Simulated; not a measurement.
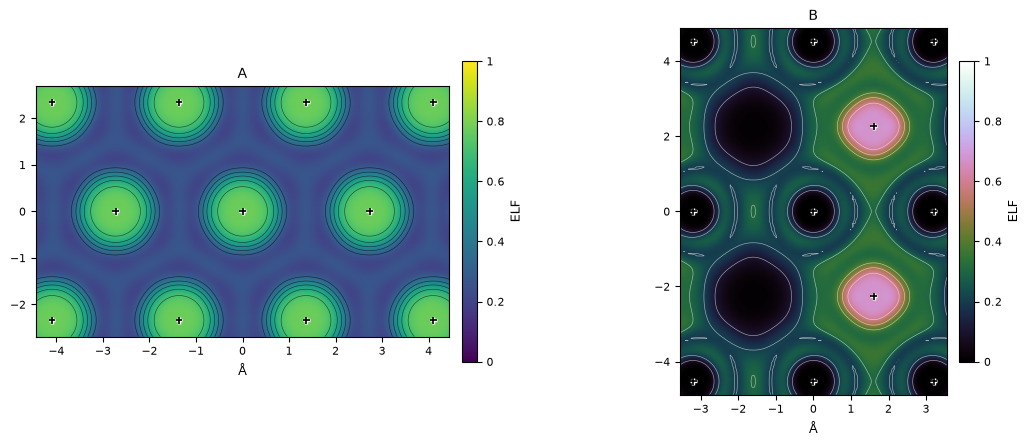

The ELF of 2 systems, each on a plane through atoms (crosses mark nuclei in the plane).

Computed with an electronic-structure code, DFT r2SCAN, scalar-relativistic, plane waves, PAW.

System 1: In$_{2}$Pt, the (110) plane of the conventional cell. Space group Fm-3m.

```
CELL_PARAMETERS angstrom
6.40455 0.00000 0.00000
0.00000 6.40455 0.00000
0.00000 0.00000 6.40455
ATOMIC_POSITIONS crystal
In 0.25000 0.25000 0.25000
In 0.75000 0.75000 0.25000
In 0.75000 0.25000 0.75000
In 0.25000 0.75000 0.75000
In 0.75000 0.25000 0.25000
In 0.25000 0.75000 0.25000
In 0.25000 0.25000 0.75000
In 0.75000 0.75000 0.75000
Pt 0.00000 0.00000 0.00000
Pt 0.50000 0.50000 0.00000
Pt 0.50000 0.00000 0.50000
Pt 0.00000 0.50000 0.50000
```

System 2: Rh, the (101̄) plane of the conventional cell. Space group I4/mmm; changed on purpose from its base cell (strain +0.015 along x and y, +0.000 along z, atoms carried along); computed pressure about −8 GPa in this cell; computed without spin polarisation.

```xyz
2
Lattice="1.9301 -1.9301 0.0000 1.9301 1.9301 0.0000 0.0000 0.0000 3.8031" Properties=species:S:1:pos:R:3 pbc="T T T"
Rh    0.0000    0.0000    0.0000
Rh    1.9301    0.0000    1.9016
```

Match each panel to its system.

Panel A is system 2, Rh: the plane holds Rh. Rh–Rh (2.71 Å): the ELF is about 0.25 at the midpoint (no localised pair shows between them). Panel B is system 1, In$_{2}$Pt: the plane holds In and Pt. In–Pt (2.77 Å): the ELF is about 0.35 at the midpoint.

Wall time of the runs: r2SCAN single point, 26 s; r2SCAN cell relaxation (3 atoms), 2.1 min. They ran on one thread of Arm Neoverse V1. Launch command: `dft run input.yaml --threads 1 --pin off --max-ram 2560MiB --backend cpu --events-out ev --progress --plain --runs-dir out`. This isn't a like-for-like benchmark. The hosts were shared, and the program was a development build.
